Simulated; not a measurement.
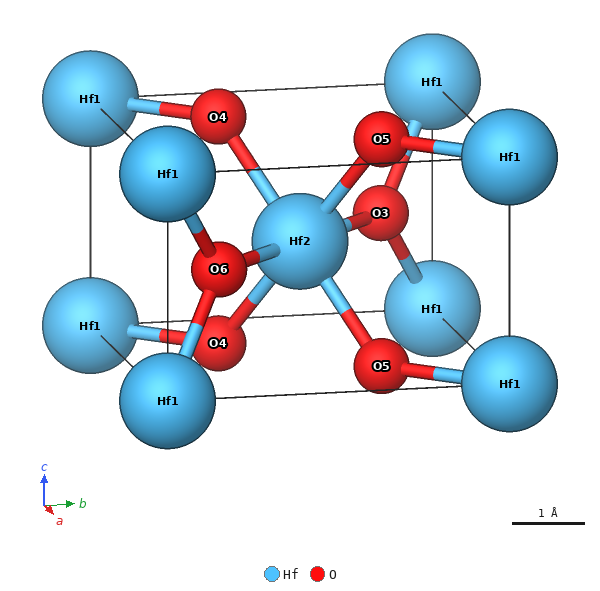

Figure 1. The structure (ball-and-stick view of the cell of the calculation, seen slightly off an axis; atoms are numbered from 1 in the order of the input). An atom can appear more than once, as a periodic image. Near neighbours in the periodic cell (some may lie outside the picture): Hf has 6 O at 2.10 to 2.11 Å; O has 3 Hf at 2.10 to 2.11 Å.

## HfO2: band-structure calculation

- system: HfO2 (P4₂/mnm, 6 atoms in the cell)
- method: DFT PBE, scalar-relativistic, plane waves, PAW, no spin polarisation

The structure comes from a database or a generator, so it may or may not be a known phase. Figures and captions count atoms from 1; the log counts them from 0 in places.

The input
```yaml
crystal:
  lattice:
    - [4.8803626997, 0.0, 0.0]
    - [0.0, 4.8803626997, 0.0]
    - [0.0, 0.0, 3.2376885664]
  atoms:
    - { symbol: Hf, position: [0.0, 0.0, 0.0] }
    - { symbol: Hf, position: [0.5, 0.5, 0.5] }
    - { symbol: O, position: [0.1948152178, 0.8051847822, 0.5] }
    - { symbol: O, position: [0.3051847822, 0.3051847822, 0.0] }
    - { symbol: O, position: [0.6948152178, 0.6948152178, 0.0] }
    - { symbol: O, position: [0.8051847822, 0.1948152178, 0.5] }
basis:
  ecutwfc: 420
kpoints:
  mp_grid: { grid: [6, 6, 8] }
  band_path:
    path:
      - [[0.0, 0.0, 0.0], [0.0, 0.5, 0.0], [0.5, 0.5, 0.0], [0.0, 0.0, 0.0], [0.0, 0.0, 0.5], [0.0, 0.5, 0.5], [0.5, 0.5, 0.5], [0.0, 0.0, 0.5]]
      - [[0.0, 0.5, 0.0], [0.0, 0.5, 0.5]]
      - [[0.5, 0.5, 0.0], [0.5, 0.5, 0.5]]
    npoints: 14
hamiltonian:
  xc: pbe
scf:
  occupations: { method: gaussian, width: 0.02 }
  n_extra_bands: 15
output:
  forces: true
  stress: true
  eigenvalues: true
  populations: true
  dos: { projected: true, de: 0.02, nscf_kmesh: { grid: [9, 9, 12] } }
  bader: true
  write_density: true
  write_potential: true
  elf: true
  volumetric_format: npy
```

Run as:
```bash
dft run input.yaml --threads 1 --pin off --max-ram 2560MiB --backend cpu --events-out ev --progress --plain --runs-dir out
```

Output
```
scf.n_extra_bands = 15 over 38 filled bands (N_el = 76.0): the run solves 53 bands
Engine: dft, x86_64-unknown-linux-gnu
Pseudopotentials: kind: paw
Pseudopotential: Hf, paw, valence charge 26, recommended cutoff 420 eV (normal), Hf.paw
Pseudopotential: O, paw, valence charge 6, recommended cutoff 420 eV (normal), O.paw
Functional definition: PBE
  parameter kappa = 0.804
  parameter beta = 0.06672455060314922
  exchange = pbe_x(kappa = kappa, mu = beta*pi^2/3)
  correlation = pbe_c(beta = beta)
Crystal: 6 atoms, lattice volume = 77.115 Å³
Basis set: ecut = 420 eV, 1503 PW (Γ), exchange–correlation on 72×72×48 points (8 copies of the dense FFT grid, shifted against one another)
Bands: 53, of which v1, the nominal top of the filled ones, is band 38 counted from 1 (37 counted from 0)
Symmetry: 16 space group operations
Space group: P42/mnm (ITA 136), of the structure as read, at distance tolerance 4.3e-5 Å
k-points: 50 of 288
Non-local potential: Hf, projectors of the file, l = 0: 3, l = 1: 2, l = 2: 2, l = 3: 3
Non-local potential: O, projectors of the file, l = 0: 2, l = 1: 2, l = 2: 1
PAW form: soft (Blöchl's): semilocal exchange-correlation on the pseudo side does not see the compensation charge
PAW one-centre angular grid: Hf, 590 points (default); XC on 64 Gauss nodes
PAW one-centre angular grid: O, 110 points (default); XC on 64 Gauss nodes
Initial density: superposition of atomic densities (neutral atoms: chi_scale 0, normalization atom), corrected by the library's trained network
Initial wavefunctions: pseudopotential atomic-orbital guess
Functional: x = pbe(κ = 0.804, μ = 0.2195149727645171), c = pbe(β = 0.06672455060314922)
SCF iter   1: F=—  HF=-33723.206031 eV  |F-HF|=—  |Δ(HF+E_count)|=         —  Δρ=2.97e-3  dr2=5.64e-3  ethr=1.77e-3  ⟨swp⟩=6.0  Hψ=8679  notcnv=0  defer=142
preconditioner: auto → Resta (q_TF=auto, 2.722 Å⁻¹)  ε∞=4.1  [insulator: Δε(μ)=3.931 eV  Ē_g=20.427 eV  σ=0.020 eV  W_gap=1.00  n_scr=30 (ndim 8)  ℏωp=35.9 eV  f_vac=0.094  D(μ)=0.00/eV (n_scr^D=0)  ε∞_Penn≈4.1]
SCF iter   2: F=—  HF=-33723.206263 eV  |F-HF|=—  |Δ(HF+E_count)|=   2.32e-4  Δρ=1.50e-3  dr2=1.22e-3  ethr=7.42e-6  ⟨swp⟩=2.0  Hψ=4876  notcnv=0  defer=421
SCF iter   3: F=—  HF=-33723.206405 eV  |F-HF|=—  |Δ(HF+E_count)|=   1.42e-4  Δρ=6.60e-4  dr2=3.28e-4  ethr=1.61e-6  ⟨swp⟩=2.0  Hψ=2826  notcnv=0  defer=421
SCF iter   4: F=—  HF=-33723.206471 eV  |F-HF|=—  |Δ(HF+E_count)|=   6.62e-5  Δρ=1.37e-4  dr2=1.13e-5  ethr=4.31e-7  ⟨swp⟩=2.0  Hψ=3951  notcnv=0  defer=421
SCF iter   5: F=—  HF=-33723.206365 eV  |F-HF|=—  |Δ(HF+E_count)|=   1.06e-4  Δρ=7.33e-5  dr2=2.84e-6  ethr=1.48e-8  ⟨swp⟩=2.0  Hψ=3953  notcnv=0  defer=421
SCF iter   6: F=—  HF=-33723.206366 eV  |F-HF|=—  |Δ(HF+E_count)|=   1.10e-6  Δρ=2.75e-5  dr2=5.00e-7  ethr=3.74e-9  ⟨swp⟩=2.2  Hψ=3645  notcnv=0  defer=421
SCF iter   7: F=-33723.206367 eV  HF=-33723.206367 eV  |F-HF|=1.52e-8  |Δ(HF+E_count)|=   4.05e-7  Δρ=5.51e-6  dr2=2.46e-8  ethr=1.32e-10  ⟨swp⟩=12.9  Hψ=18932  notcnv=0
SCF 1 converged in 7 iterations: F = -33723.206367 eV  dr2 = 2.46e-8
  greatest PAW one-centre occupation: 0.999 electrons in one spin orbital (limit 2), on the Hf atom at site 1 (counted from 0), in its partial waves of l = 0
```

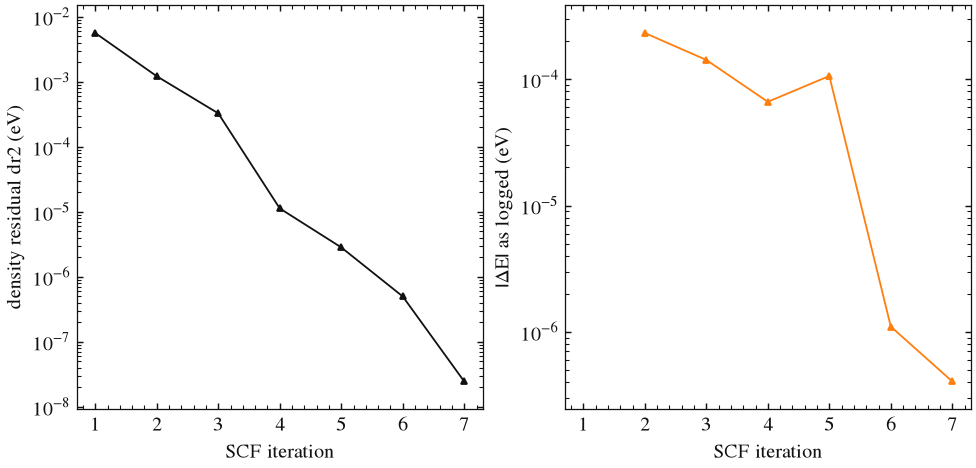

Figure 2. Convergence of the self-consistent field: density residual dr2 and size of the energy change against the SCF iteration. The residual falls at every step.

```
NSCF: frozen V_eff on 129 k-points
NSCF: frozen V_eff on 105 k-points
SCF converged after 7 iterations
Free energy (F): -33723.206367 eV
Harris-Foulkes:  -33723.206367 eV  (|F-HF|=1.52e-8)
Internal energy: -33723.206367 eV  (E = F + TS)
E sigma→0 (E₀):  -33723.206367 eV
Fermi energy:    13.988596 eV
--- Per-component energies (eV) ---
  E_band       = -157.628032
  E_kinetic    = 1539.201165
  E_local      = -13152.270007  (includes V_loc(G=0)·N_el)
  E_nonlocal   = -2293.914185
  E_hartree    = 5974.826789
  E_xc         = -893.857149
  E_vxc        = -907.084265  (∫ρ·V_xc dr)
  E_paw        = -14486.849763  (= ΣΔE_a)
  E_vpaw       = 2706.783293  (= ΣTr[D̂ρ^β])
  E_aug_tail   = 0.009949  (compensation charges beyond the density's cutoff)
  E_ewald      = -10410.353166
  E_smearing   = -0.000000  (= −TS)
  E_closure    = 0.000000  (closes the sum)
  Σ components = -33723.206367   (vs F -33723.206367, Δ=0.00e0)
--- Forces (eV/Å), atoms counted from 1 ---
  atom   1  Hf     0.00000000    -0.00000000     0.00000000
  atom   2  Hf     0.00000000    -0.00000000     0.00000000
  atom   3  O     -0.00079920     0.00079920     0.00000000
  atom   4  O      0.00079920     0.00079920     0.00000000
  atom   5  O     -0.00079920    -0.00079920     0.00000000
  atom   6  O      0.00079920    -0.00079920     0.00000000
  max |Σ_I F_I| component: 3.69e-18 eV/Å
--- Stress (GPa, compression-positive) ---
        0.019615       0.000000       0.000000
        0.000000       0.019615       0.000000
        0.000000       0.000000      -0.005495
  P = ⅓ Tr σ = 0.0112 GPa (0.112 kbar)
--- Band table (eV; the first three rows and the last of 50) ---
  k-point 0: bands = ["-48.4702", "-48.4620", "-17.3927", "-17.3927", "-17.1333", "-17.1333", "-17.0184", "-16.9660", "-5.4936", "-4.7412", "-3.7445", "-3.7445", "1.6458", "1.6458", "1.6535", "1.6797", "1.6797", "1.6834", "1.6845", "1.6845", "1.7075", "1.7135", "1.7308", "1.7341", "1.8150", "1.8150", "6.6519", "7.1736", "7.8977", "8.6134", "8.6134", "10.2530", "10.2530", "10.4816", "11.3807", "11.6291", "11.6291", "12.0375", "15.9397", "16.1303", "17.1732", "17.5311", "17.5311", "18.0742", "19.7028", "20.0907", "22.3060", "22.3060", "22.9117", "22.9117", "24.2290", "26.2991", "26.9433"]
  k-point 1: bands = ["-48.4672", "-48.4597", "-17.3693", "-17.3693", "-17.1315", "-17.1315", "-17.1027", "-17.0562", "-5.3235", "-4.6208", "-3.8397", "-3.8397", "1.6499", "1.6499", "1.6588", "1.6823", "1.6823", "1.6842", "1.6847", "1.6847", "1.7051", "1.7101", "1.7255", "1.7289", "1.8021", "1.8021", "6.8995", "7.3592", "8.0550", "8.5899", "8.5899", "10.0490", "10.4386", "10.4386", "10.8447", "11.4363", "11.4363", "11.9436", "16.2495", "16.5921", "17.0637", "17.4817", "17.4817", "18.4528", "19.4937", "20.3704", "22.2260", "22.2260", "23.5090", "23.5090", "24.1268", "26.3911", "26.9683"]
  k-point 2: bands = ["-48.4599", "-48.4541", "-17.3089", "-17.3089", "-17.2990", "-17.2665", "-17.1304", "-17.1304", "-4.9025", "-4.3496", "-4.0661", "-4.0661", "1.6607", "1.6607", "1.6764", "1.6812", "1.6843", "1.6843", "1.6893", "1.6893", "1.6993", "1.7021", "1.7065", "1.7331", "1.7724", "1.7724", "7.5469", "7.8033", "8.5115", "8.6384", "8.6384", "9.1717", "9.8348", "10.7482", "10.7482", "10.9609", "10.9609", "11.6002", "16.8627", "16.9162", "17.4268", "17.5589", "17.5589", "18.9380", "19.4610", "21.0306", "22.0598", "22.0598", "23.7867", "24.8800", "24.8800", "26.6434", "26.6948"]
  k-point 49: bands = ["-48.4478", "-48.4478", "-17.5533", "-17.5533", "-17.1837", "-17.1837", "-17.1732", "-17.1732", "-4.4312", "-4.4312", "-4.0724", "-4.0724", "1.6774", "1.6774", "1.6833", "1.6833", "1.6860", "1.6860", "1.6931", "1.6931", "1.6940", "1.6940", "1.7292", "1.7292", "1.7399", "1.7399", "8.0270", "8.0270", "8.1848", "8.1848", "9.0317", "9.0317", "10.0363", "10.0363", "11.0243", "11.0243", "11.5559", "11.5559", "17.0816", "17.0816", "17.7575", "17.7575", "18.3548", "18.3548", "21.1687", "21.1687", "22.0109", "22.0109", "23.2514", "23.2514", "24.9342", "24.9342", "25.0091"]
--- Löwdin populations: 6 sites ---
  site symbol       q [e]
     0     Hf     24.5266
     1     Hf     24.5266
     2      O      6.6887
     3      O      6.6887
     4      O      6.6887
     5      O      6.6887
  spilling = 0.002526 (of n_electrons = 76.000000)
--- Bader charges: 6 sites ---
  site symbol  charge [e]  shift [e]
     0     Hf      2.6630     0.0057
     1     Hf      2.6630     0.0057
     2      O     -1.3315     0.0028
     3      O     -1.3315     0.0028
     4      O     -1.3315     0.0028
     5      O     -1.3315     0.0028
  estimated error of the sums over rays = 2.3e-4 e
```

File bader_charges.tsv
```
# site	symbol	x_ang	y_ang	z_ang	partial_charge_e	electrons	volume_ang3	relative_density_drop	shared_charge_e	partial_wave_shift_e
# quadrature_error_electrons = 2.3e-4
0	Hf	0.0000	0.0000	0.0000	2.66297	69.33703	10.41	-	2.66297	0.00568
1	Hf	2.4402	2.4402	1.6188	2.66297	69.33703	10.41	-	2.66297	0.00568
2	O	0.9508	3.9296	1.6188	-1.33148	9.33148	14.07	-	-1.33148	0.00284
3	O	1.4894	1.4894	0.0000	-1.33148	9.33148	14.07	-	-1.33148	0.00284
4	O	3.3910	3.3910	0.0000	-1.33148	9.33148	14.07	-	-1.33148	0.00284
5	O	3.9296	0.9508	1.6188	-1.33148	9.33148	14.07	-	-1.33148	0.00284
```

File populations.tsv
```
# site	symbol	l	j	q
# orbitals = lowdin
# n_electrons = 76.000000
# spilling = 0.002526
0	Hf	0_5S	-	1.970267
0	Hf	0_6S	-	0.433734
0	Hf	1_5P	-	5.985875
0	Hf	2_5D	-	2.139329
0	Hf	3_4F	-	13.997411
1	Hf	0_5S	-	1.970267
1	Hf	0_6S	-	0.433734
1	Hf	1_5P	-	5.985875
1	Hf	2_5D	-	2.139329
1	Hf	3_4F	-	13.997411
2	O	0_2S	-	1.701386
2	O	1_2P	-	4.987317
3	O	0_2S	-	1.701386
3	O	1_2P	-	4.987317
4	O	0_2S	-	1.701386
4	O	1_2P	-	4.987317
5	O	0_2S	-	1.701386
5	O	1_2P	-	4.987317
```

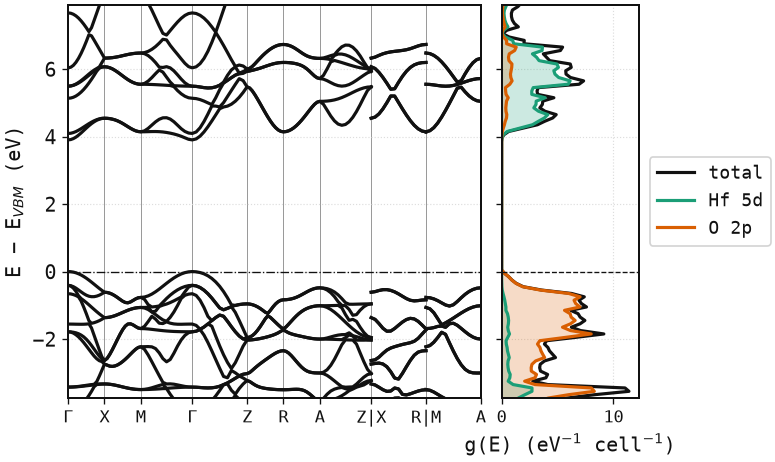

Figure 3. Band structure along Γ–X–M–Γ–Z–R–A–Z|X–R|M–A and density of states (projected on Löwdin-orthogonalised atomic shells), with energies from the valence-band top. There is a gap of 3.90 eV on this path, direct, at Γ.

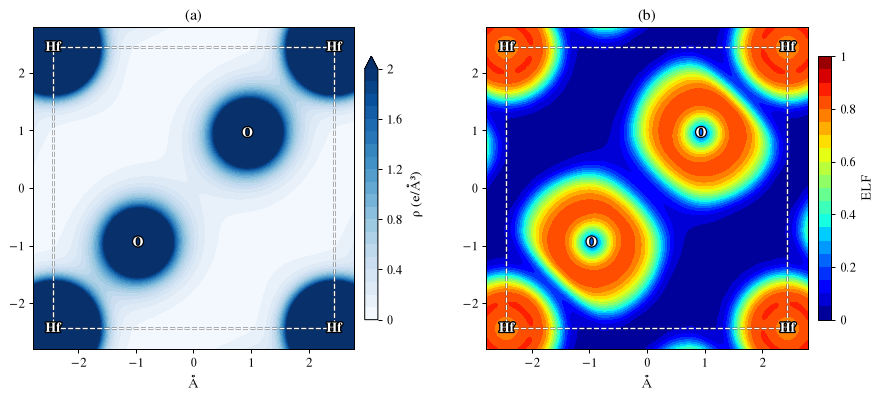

Figure 4. (a) valence charge density (pseudo); (b) electron localisation function on the (001) plane of the conventional cell. The section cuts through Hf and O sites. Hf–O (2.11 Å): ρ at the midpoint is about 0.72 e/Å³; the ELF peaks at about 0.85 in the valence shell of O, 0.6 Å from its nucleus, and drops to about 0.20 between the two atoms. Away from the nuclei the density in this plane falls to 0.03 e/Å³ at its lowest. The strong features right at Hf lie inside the PAW spheres (semicore, d or f shells) and say nothing about bonding. In a PAW calculation such maps are meaningful between the atoms, not at the nuclei.

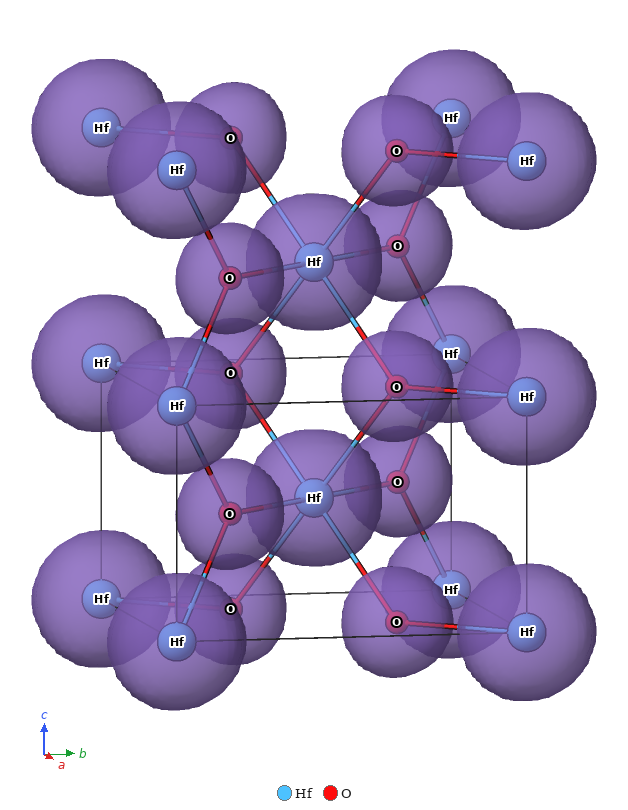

Figure 5. Isosurface of the valence electron density at 1 e/Å³ (purple), seen slightly off an axis. Sticks mark near contacts. The outline is the cell set on symmetry axes. At this value the density breaks into separate islands; it holds about 80 % of the electrons treated as valence (semicore included). It is pinched off along the Hf–O (2.10 Å) contacts. On the grid the lowest density along these lines, outside the cores, is 0.68 e/Å³ (Hf–O, 2.10 Å).

Results in brief

- outcome: converged
- space group (tolerance 0.01 Å): P4₂/mnm (136)
- electrons treated: 76
- free energy: −33723.2064 eV
- Fermi energy: 13.989 eV
- gap on the k-point mesh: 3.90 eV
- gap on the band path: 3.90 eV
- pressure: 0.01 GPa
- largest force (length of the vector): 0.001 eV/Å
- hardware: 1 thread of Intel Xeon @ 2.50GHz (Skylake/Cascade Lake), 189 GiB of memory available, shared host
- wall time: 3.2 min
- peak memory: 0.57 GiB

Notes

Spin–orbit coupling is left out, which matters for Hf.
